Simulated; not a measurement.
**Geometry relaxation of Ni3Sn**

System: Ni3Sn (Immm, 4 atoms in the cell).
Method: DFT PBE, scalar-relativistic, plane waves, PAW, no spin polarisation.

The structure derives from an entry of the Crystallography Open Database. It belongs to a series of runs on one base structure; here: strain along c alone, the other axes held, atoms relaxed: +2.0 %. Figures and captions count atoms from 1; the log counts them from 0 in places.

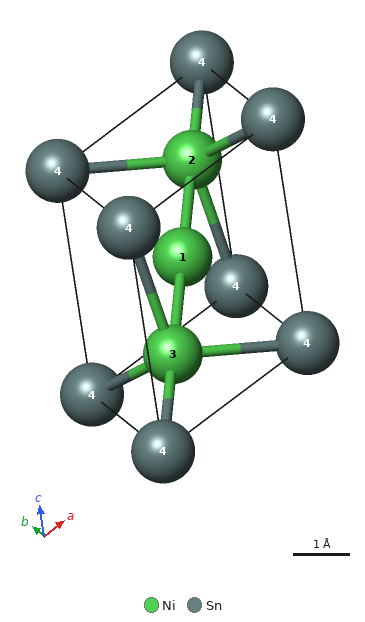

*The input geometry (ball-and-stick view of the reduced cell, seen slightly off an axis; atoms are numbered from 1 in the order of the input).*

## Key numbers

| quantity | value |
| --- | --- |
| outcome | converged |
| space group (tolerance 0.01 Å) | Immm (71) |
| electrons treated | 68 |
| free energy | −23543.8537 eV |
| Fermi energy | 16.810 eV |
| gap on the k-point mesh | none (metallic) |
| pressure | −2.99 GPa |
| final volume | 53.39 Å³ |
| largest force (length of the vector) at the end | under 0.001 eV/Å |
| final cell | a = 4.220 Å, b = 4.220 Å, c = 4.283 Å, α = 59.51°, β = 59.51°, γ = 59.67° |
| hardware | 1 thread of Intel Xeon @ 2.70GHz, 189 GiB of memory available, shared host |
| wall time | 4 min |
| peak memory | 1.2 GiB |

## Remarks

The program warns: the SCF threshold is looser than advised for the printed stress. The run has no spin polarisation, so a magnetic state may lie lower.

## Input
```yaml
crystal:
  lattice:
    - [0.0296896963, 2.9986593223, 2.968969626]
    - [2.9986593223, 0.0296896963, 2.968969626]
    - [3.0283490186, 3.0283490186, 0.0]
  atoms:
    - { symbol: Ni, position: [0.5, 0.5, 0.5] }
    - { symbol: Ni, position: [0.25, 0.25, 0.25] }
    - { symbol: Ni, position: [0.75, 0.75, 0.75] }
    - { symbol: Sn, position: [0.0, 0.0, 0.0] }
basis:
  ecutwfc: 420
kpoints:
  mp_grid: { grid: [16, 16, 16] }
hamiltonian:
  xc: pbe
scf:
  occupations: { method: gaussian, width: 0.1 }
output:
  forces: true
  stress: true
  eigenvalues: true
  write_density: true
  write_potential: true
  elf: true
  volumetric_format: npy
relax:
  adjacent_minimum: "off"
  f_tol: 0.008
  max_steps: 40
```

Run as:
```bash
dft run input.yaml --threads 1 --pin off --max-ram 2560MiB --backend cpu --events-out ev --progress --plain --runs-dir out
```

## What the program printed
```
Warning: output.stress: scf.convergence.dr2_threshold = 6.4e-8 eV (the default of a walk held to its f_tol) is looser than the 4e-10 eV advised for a printed stress (1e-10 eV for each atom of the cell: 4). What an SCF threshold leaves in a stress goes as its square root, and in the free energy as the threshold itself, and one threshold admits the most on a small cell: of the crystals measured, under no hybrid functional and no lock of the moments, on runs that ended without the residual-converged pass, on stresses that held no estimate of that error, the worst erred by over 100 MPa in a component at 1e-7 eV an atom and by under 5 at 1e-10. Every solve of this run answers to scf.convergence.dr2_threshold, and the tensor of one is reported: a single SCF on the reported geometry and on this run's grids (its basis.xc_grid and basis.ecutrho_ratio typed), with scf.convergence.dr2_threshold at 4e-10 eV or tighter, prints it and tightens no other solve. Else set scf.convergence.dr2_threshold to 4e-10 eV or tighter. The threshold is an SCF's pass mark: one that does not reach it within its budget of iterations ends unconverged, or closes short of it on a stop that the run arms, and scf.convergence.dr2_threshold's page says what that costs each kind of run
Engine: dft, x86_64-unknown-linux-gnu
Pseudopotentials: kind: paw
Pseudopotential: Ni, paw, valence charge 18, recommended cutoff 420 eV (normal), Ni.paw
Pseudopotential: Sn, paw, valence charge 14, recommended cutoff 420 eV (normal), Sn.paw
Functional definition: PBE
  parameter kappa = 0.804
  parameter beta = 0.06672455060314922
  exchange = pbe_x(kappa = kappa, mu = beta*pi^2/3)
  correlation = pbe_c(beta = beta)
Crystal: 4 atoms, lattice volume = 53.388 Å³
Basis set: ecut = 420 eV, 1025 PW (Γ), exchange–correlation on 60×60×60 points (8 copies of the dense FFT grid, shifted against one another)
Bands: 41, of which v1, the nominal top of the filled ones, is band 34 counted from 1 (33 counted from 0)
Symmetry: 8 space group operations
Space group: Immm (ITA 71), of the structure as read, at distance tolerance 3.8e-5 Å
k-points: 621 of 4096
Non-local potential: Ni, projectors of the file, l = 0: 3, l = 1: 2, l = 2: 3, l = 3: 1
Non-local potential: Sn, projectors of the file, l = 0: 2, l = 1: 2, l = 2: 2, l = 3: 2
PAW form: soft (Blöchl's): semilocal exchange-correlation on the pseudo side does not see the compensation charge
PAW one-centre angular grid: Ni, 590 points (default); XC on 64 Gauss nodes
PAW one-centre angular grid: Sn, 590 points (default); XC on 64 Gauss nodes
Initial density: superposition of atomic densities (neutral atoms: chi_scale 0, normalization atom), corrected by the library's trained network
Initial wavefunctions: pseudopotential atomic-orbital guess
Functional: x = pbe(κ = 0.804, μ = 0.2195149727645171), c = pbe(β = 0.06672455060314922)
SCF iter   1: F=—  HF=-23543.854262 eV  |F-HF|=—  |Δ(HF+E_count)|=         —  Δρ=4.61e-3  dr2=9.57e-3  ethr=1.77e-3  ⟨swp⟩=5.9  Hψ=91912  notcnv=0  defer=143
preconditioner: auto → Kerker (q_TF=auto, 2.841 Å⁻¹)  [metal: Δε(μ)=0.001 eV  Ē_g=11.595 eV  σ=0.100 eV  W_gap=0.01  n_scr=14 (ndim 8)  ℏωp=33.7 eV  f_vac=0.000  D(μ)=3.07/eV (n_scr^D=26)]
SCF iter   2: F=—  HF=-23543.853110 eV  |F-HF|=—  |Δ(HF+E_count)|=   1.15e-3  Δρ=1.98e-3  dr2=2.02e-3  ethr=1.41e-5  ⟨swp⟩=2.0  Hψ=43676  notcnv=0  defer=181
SCF iter   3: F=—  HF=-23543.853052 eV  |F-HF|=—  |Δ(HF+E_count)|=   5.78e-5  Δρ=2.96e-4  dr2=6.48e-5  ethr=2.96e-6  ⟨swp⟩=1.0  Hψ=24411  notcnv=0  defer=181
SCF iter   4: F=—  HF=-23543.853062 eV  |F-HF|=—  |Δ(HF+E_count)|=   9.77e-6  Δρ=1.35e-4  dr2=5.43e-6  ethr=9.53e-8  ⟨swp⟩=2.1  Hψ=33975  notcnv=0  defer=181
iter 5 did not close the SCF: its close was put off for the readings that it lacked (scf_convergence_deferred on its scf_iter line)
SCF iter   5: F=-23543.853061 eV  HF=-23543.853061 eV  |F-HF|=5.06e-7  |Δ(HF+E_count)|=   3.28e-7  Δρ=4.74e-5  dr2=8.34e-7  ethr=7.98e-9  ⟨swp⟩=2.2  Hψ=31245  notcnv=0  defer=181
SCF iter   6: F=-23543.853061 eV  HF=-23543.853061 eV  |F-HF|=2.27e-7  |Δ(HF+E_count)|=   8.24e-8  Δρ=2.12e-5  dr2=2.68e-7  ethr=1.23e-9  ⟨swp⟩=10.8  Hψ=206977  notcnv=0
SCF 1 converged in 6 iterations: F = -23543.853061 eV  dr2 = 2.68e-7
  greatest PAW one-centre occupation: 1.001 electrons in one spin orbital (limit 2), on the Ni atom at site 2 (counted from 0), in its partial waves of l = 1
relax step   1: F+E_penalty+E_count = -23543.85306104 eV  Δ(F+E_penalty+E_count) = +0.000e0 eV  max|allowed force component| = 5.245e-2 eV/Å  Δτ_max = 0.0000 Å  (6 SCF iters, dr2 threshold 1.60e-6 eV, accepted)
Initial density: handed on by an earlier stage of this run
Initial wavefunctions: those handed on with the density
iter 1 solved again at ethr=3.03e-7 eV; its pass at ethr=3.10e-3 eV (dr2=2.06e-4 eV) is discarded
SCF iter   1: F=—  HF=-23543.853451 eV  |F-HF|=—  |Δ(HF+E_count)|=         —  Δρ=5.23e-4  dr2=1.91e-4  ethr=3.03e-7  ⟨swp⟩=2.0  Hψ=71519  notcnv=0  defer=1060
preconditioner: auto → Kerker (q_TF=auto, 2.841 Å⁻¹)  [metal: Δε(μ)=0.004 eV  Ē_g=11.601 eV  σ=0.100 eV  W_gap=0.02  n_scr=14 (ndim 8)  ℏωp=33.7 eV  f_vac=0.000  D(μ)=3.05/eV (n_scr^D=26)]
SCF iter   2: F=—  HF=-23543.853414 eV  |F-HF|=—  |Δ(HF+E_count)|=   3.72e-5  Δρ=2.98e-4  dr2=8.48e-5  ethr=2.80e-7  ⟨swp⟩=1.0  Hψ=24397  notcnv=0  defer=1060
SCF iter   3: F=—  HF=-23543.853380 eV  |F-HF|=—  |Δ(HF+E_count)|=   3.36e-5  Δρ=5.97e-5  dr2=1.71e-6  ethr=1.25e-7  ⟨swp⟩=2.0  Hψ=35112  notcnv=0  defer=1060
SCF iter   4: F=—  HF=-23543.853380 eV  |F-HF|=—  |Δ(HF+E_count)|=   4.51e-7  Δρ=2.02e-5  dr2=1.74e-7  ethr=2.52e-9  ⟨swp⟩=2.1  Hψ=32842  notcnv=0  defer=1060
iter 5 did not close the SCF: its close was put off for the readings that it lacked (scf_convergence_deferred on its scf_iter line)
SCF iter   5: F=-23543.853380 eV  HF=-23543.853380 eV  |F-HF|=5.14e-9  |Δ(HF+E_count)|=   5.12e-8  Δρ=6.40e-6  dr2=1.36e-8  ethr=2.56e-10  ⟨swp⟩=2.3  Hψ=38274  notcnv=0  defer=1060
SCF iter   6: F=-23543.853380 eV  HF=-23543.853380 eV  |F-HF|=4.33e-9  |Δ(HF+E_count)|=  9.86e-10  Δρ=3.74e-6  dr2=3.82e-9  ethr=2.00e-11  ⟨swp⟩=10.8  Hψ=181825  notcnv=0
SCF 2 converged in 6 iterations: F = -23543.853380 eV  dr2 = 3.82e-9
relax step   2: F+E_penalty+E_count = -23543.85337971 eV  Δ(F+E_penalty+E_count) = -3.187e-4 eV  max|allowed force component| = 3.589e-2 eV/Å  Δτ_max = 0.0036 Å  (6 SCF iters, dr2 threshold 1.72e-7 eV, accepted)
SCF iter   1: F=—  HF=-23543.854003 eV  |F-HF|=—  |Δ(HF+E_count)|=         —  Δρ=1.13e-3  dr2=9.02e-4  ethr=1.32e-5  ⟨swp⟩=2.7  Hψ=49832  notcnv=0  defer=1062
preconditioner: auto → Kerker (q_TF=auto, 2.841 Å⁻¹)  [metal: Δε(μ)=0.003 eV  Ē_g=11.603 eV  σ=0.100 eV  W_gap=0.02  n_scr=14 (ndim 8)  ℏωp=33.7 eV  f_vac=0.000  D(μ)=3.05/eV (n_scr^D=26)]
SCF iter   2: F=—  HF=-23543.853803 eV  |F-HF|=—  |Δ(HF+E_count)|=   2.01e-4  Δρ=6.48e-4  dr2=3.96e-4  ethr=1.33e-6  ⟨swp⟩=1.0  Hψ=30431  notcnv=0  defer=1061
SCF iter   3: F=—  HF=-23543.853662 eV  |F-HF|=—  |Δ(HF+E_count)|=   1.40e-4  Δρ=1.72e-4  dr2=1.11e-5  ethr=5.82e-7  ⟨swp⟩=2.0  Hψ=37108  notcnv=0  defer=1061
SCF iter   4: F=—  HF=-23543.853659 eV  |F-HF|=—  |Δ(HF+E_count)|=   3.03e-6  Δρ=5.57e-5  dr2=1.29e-6  ethr=1.63e-8  ⟨swp⟩=2.0  Hψ=42783  notcnv=0  defer=1061
SCF iter   5: F=—  HF=-23543.853659 eV  |F-HF|=—  |Δ(HF+E_count)|=   3.63e-7  Δρ=2.22e-5  dr2=1.48e-7  ethr=1.89e-9  ⟨swp⟩=2.0  Hψ=34661  notcnv=0  defer=1061
SCF iter   6: F=-23543.853659 eV  HF=-23543.853659 eV  |F-HF|=1.05e-8  |Δ(HF+E_count)|=   1.09e-8  Δρ=8.20e-6  dr2=1.91e-8  ethr=1.18e-10  ⟨swp⟩=13.6  Hψ=189381  notcnv=0
SCF 3 converged in 6 iterations: F = -23543.853659 eV  dr2 = 1.91e-8
relax step   3: F+E_penalty+E_count = -23543.85365903 eV  Δ(F+E_penalty+E_count) = -2.793e-4 eV  max|allowed force component| = 4.826e-5 eV/Å  Δτ_max = 0.0078 Å  (6 SCF iters, accepted)
```

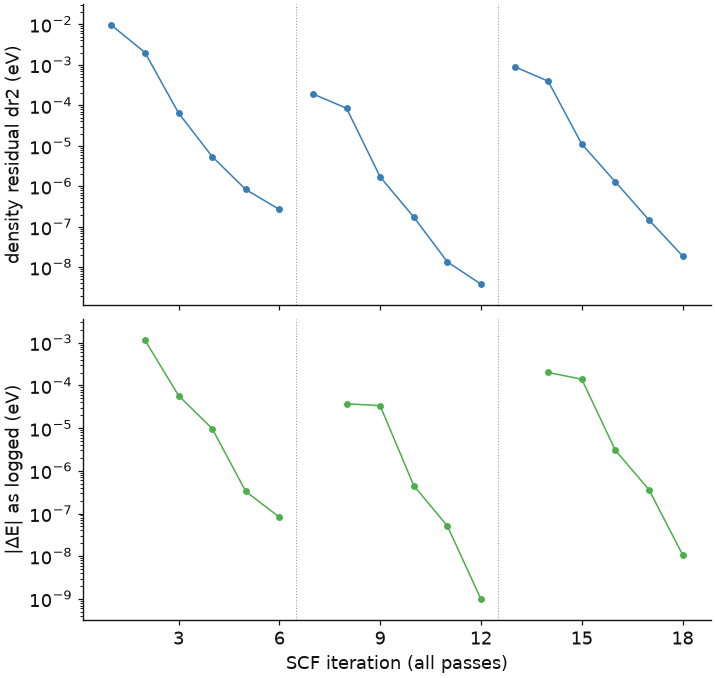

*Convergence of the self-consistent field: density residual dr2 and size of the energy change against the SCF iteration. The dotted lines part the SCF passes of the relaxation: geometry steps, rejected trials and re-solves on a re-selected basis.*

The passes take 6, 6 and 6 iterations.

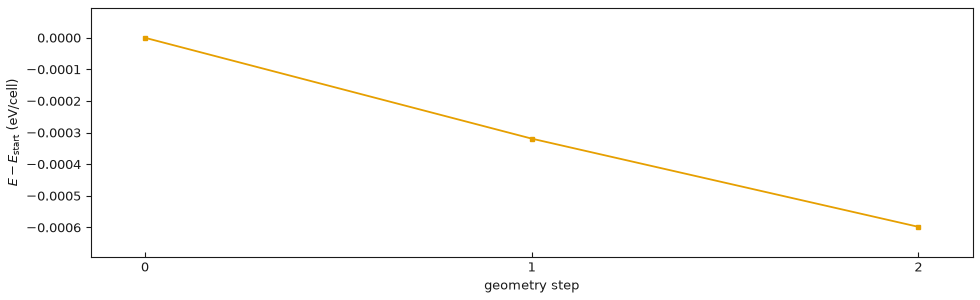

*Progress of the relaxation, step by step (the first geometry is step 0 here and step 1 in the log).*

The largest moves, 0.011 Å, are those of Ni2 and Ni3. Sn stays in place. The cell doesn't change. Among the contacts that change: Ni2–Sn4 2.571 → 2.578 Å, Ni1–Ni2 2.571 → 2.565 Å. The space group stays Immm (No. 71). After 2 geometry steps the energy has fallen by 0.6 meV per cell of the calculation. The largest force component goes from 0.052 to under 0.0001 eV/Å. (Atoms are counted from 1 in the order of the input.)

```
SCF converged after 6 iterations
Free energy (F): -23543.853659 eV
Harris-Foulkes:  -23543.853659 eV  (|F-HF|=1.05e-8)
Internal energy: -23543.838408 eV  (E = F + TS)
E sigma→0 (E₀):  -23543.846033 eV
Entropy (-TS):   -0.015251 eV (-3.813 meV/atom)
Fermi energy:    16.810173 eV
--- Per-component energies (eV) ---
  E_band       = -903.319575
  E_kinetic    = 1041.707652
  E_local      = -11772.198220  (includes V_loc(G=0)·N_el)
  E_nonlocal   = 1893.319994
  E_hartree    = 5162.837088
  E_xc         = -634.984937
  E_vxc        = -422.023944  (∫ρ·V_xc dr)
  E_paw        = -9047.137536  (= ΣΔE_a)
  E_vpaw       = -1969.813125  (= ΣTr[D̂ρ^β])
  E_aug_tail   = 0.001485  (compensation charges beyond the density's cutoff)
  E_ewald      = -10187.383934
  E_smearing   = -0.015251  (= −TS)
  E_closure    = 0.000000  (closes the sum)
  Σ components = -23543.853659   (vs F -23543.853659, Δ=0.00e0)
--- Forces (eV/Å), atoms counted from 1 ---
  atom   1  Ni     0.00000000     0.00000000     0.00000000
  atom   2  Ni     0.00000000     0.00000000     0.00004826
  atom   3  Ni     0.00000000    -0.00000000    -0.00004826
  atom   4  Sn     0.00000000     0.00000000     0.00000000
  max |Σ_I F_I| component: 1.52e-18 eV/Å
--- Stress (GPa, compression-positive) ---
       -2.935396      -1.804715      -0.000000
       -1.804715      -2.935396       0.000000
       -0.000000      -0.000000      -3.102729
  P = ⅓ Tr σ = -2.9912 GPa (-29.912 kbar)
--- Band table (eV; the first three rows and the last of 621) ---
  k-point 0: bands = ["-86.0156", "-86.0128", "-85.7719", "-46.4486", "-46.4424", "-46.4420", "-46.4326", "-46.4324", "-46.4236", "-46.1892", "-46.1890", "-46.1727", "-4.4732", "-4.4707", "-4.4670", "-4.4134", "-4.4134", "5.8197", "13.3928", "13.4261", "13.4452", "13.9198", "13.9278", "14.7869", "14.8005", "14.8258", "15.9805", "15.9863", "15.9977", "16.1653", "16.1859", "16.2433", "16.2678", "20.0306", "20.6925", "20.7626", "20.7987", "21.7489", "21.8633", "22.0178", "23.2126"]
  k-point 1: bands = ["-86.0155", "-86.0129", "-85.7719", "-46.4486", "-46.4423", "-46.4421", "-46.4331", "-46.4320", "-46.4236", "-46.1892", "-46.1890", "-46.1727", "-4.4728", "-4.4705", "-4.4668", "-4.4133", "-4.4132", "5.8684", "13.3349", "13.4088", "13.4347", "13.9522", "13.9577", "14.7807", "14.7931", "14.8155", "15.9204", "15.9484", "15.9559", "16.1858", "16.2007", "16.2406", "16.2626", "19.6218", "20.6067", "20.6941", "20.7231", "21.8852", "21.9891", "22.0872", "23.3745"]
  k-point 2: bands = ["-86.0154", "-86.0129", "-85.7720", "-46.4486", "-46.4422", "-46.4422", "-46.4336", "-46.4317", "-46.4235", "-46.1891", "-46.1890", "-46.1727", "-4.4717", "-4.4701", "-4.4662", "-4.4129", "-4.4125", "6.0136", "13.1337", "13.3867", "13.4128", "14.0368", "14.0373", "14.7627", "14.7637", "14.7851", "15.7601", "15.8628", "15.8638", "16.2141", "16.2150", "16.2435", "16.2499", "18.9034", "20.3673", "20.4798", "20.6077", "22.0406", "22.1090", "22.3606", "23.4087"]
  k-point 620: bands = ["-86.0143", "-86.0137", "-85.7723", "-46.4566", "-46.4447", "-46.4389", "-46.4364", "-46.4270", "-46.4199", "-46.1926", "-46.1870", "-46.1703", "-4.4871", "-4.4510", "-4.4434", "-4.4247", "-4.3972", "8.7525", "10.8017", "13.2243", "13.5323", "14.1135", "14.2864", "14.6186", "14.6500", "14.7043", "15.2984", "15.3313", "15.6179", "15.7149", "16.0345", "16.1410", "16.2164", "16.4125", "16.4246", "16.4887", "19.4231", "20.2456", "28.2197", "28.2327", "29.1703"]
--- Relaxed structure (3 steps of the walk, 3 accepted, 0 SCFs on fresh bases) ---
  F+E_penalty+E_count = -23543.85365903 eV   max|allowed force component| = 4.826e-5 eV/Å
  atoms:
    - { symbol: Ni, position: [0.49999999999999994, 0.49999999999999994, 0.49999999999999994] }
    - { symbol: Ni, position: [0.24807777419364252, 0.24807777419364252, 0.2519222258063574] }
    - { symbol: Ni, position: [0.7519222258063575, 0.7519222258063575, 0.7480777741936423] }
    - { symbol: Sn, position: [1.8258896335463957e-20, 1.8258896335463957e-20, -1.8258896335463957e-20] }
```

## Trajectory as extended XYZ (Å, eV, eV/Å), 3 frames, from step=1 to step=3
```
4
Lattice="0.0297 2.9987 2.9690 2.9987 0.0297 2.9690 3.0283 3.0283 0.0000" Properties=species:S:1:pos:R:3:forces:R:3 step=1 energy=-23543.85306
Ni    3.0283    3.0283    2.9690    0.0000   0.0000   0.0000
Ni    1.5142    1.5142    1.4845    0.0000   0.0000  -0.0525
Ni    4.5425    4.5425    4.4535    0.0000   0.0000   0.0525
Sn    0.0000    0.0000    0.0000    0.0000   0.0000   0.0000
4
Lattice="0.0297 2.9987 2.9690 2.9987 0.0297 2.9690 3.0283 3.0283 0.0000" Properties=species:S:1:pos:R:3:forces:R:3 step=2 energy=-23543.85338
Ni    3.0283    3.0283    2.9690    0.0000   0.0000   0.0000
Ni    1.5142    1.5142    1.4809    0.0000   0.0000  -0.0359
Ni    4.5425    4.5425    4.4571    0.0000   0.0000   0.0359
Sn    0.0000    0.0000    0.0000    0.0000   0.0000   0.0000
4
Lattice="0.0297 2.9987 2.9690 2.9987 0.0297 2.9690 3.0283 3.0283 0.0000" Properties=species:S:1:pos:R:3:forces:R:3 step=3 energy=-23543.85366
Ni    3.0283    3.0283    2.9690    0.0000   0.0000   0.0000
Ni    1.5142    1.5142    1.4731    0.0000   0.0000   0.0000
Ni    4.5425    4.5425    4.4649    0.0000   0.0000   0.0000
Sn    0.0000    0.0000    0.0000    0.0000   0.0000   0.0000
```

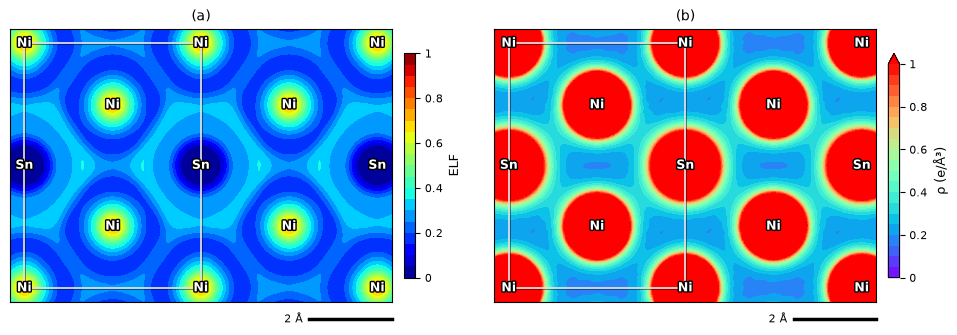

*(a) ELF; (b) valence electron density on the (100) plane of the conventional cell.*

Atoms in the plane: Ni and Sn. Ni–Sn (2.60 Å): ρ is about 0.33 e/Å³ halfway; the ELF is about 0.30 at the midpoint; no localised pair between them. Ni–Ni (2.61 Å): the density is about 0.26 e/Å³ at the midpoint; the ELF is about 0.25 at the midpoint; no shared electron pair. Away from the nuclei the density in this plane falls to 0.18 e/Å³ at its lowest. The strong features right at Ni lie inside the PAW spheres (semicore, d or f shells) and say nothing about bonding. The fields are those of the smooth PAW valence density.
